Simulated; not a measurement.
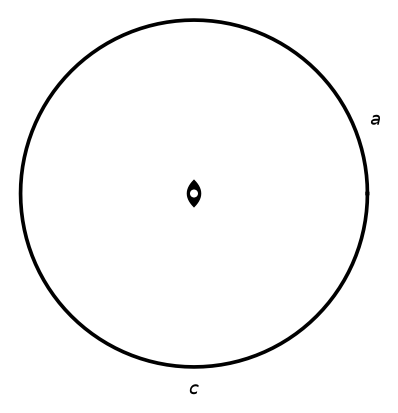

Stereographic projection: heavy lines are mirror planes (a heavy rim: a mirror in the plane of the page); lens, triangle, square and hexagon are 2-, 3-, 4- and 6-fold axes, a lens in an open square is −4, a triangle in an open hexagon −6; thin dashed diameters join the ends of axes that lie in the page; a small open circle marks inversion. The b axis points at the viewer. Computed from the symmetry operations of a computed or model structure of composition Ti3O5.

> Which point group is this?

2/m (C2h), order 4, monoclinic system: one twofold axis, one mirror plane, an inversion centre.

> Which physical properties does it allow?

It is centrosymmetric, so neither piezoelectric nor pyroelectric; it is not chiral.

Run time: the run behind this (16 atoms in its input) took 3.5 s on 2 threads of Arm Neoverse V2, with a peak memory of 0.58 GiB. The host was shared, so the time is rough. The program was a development build.
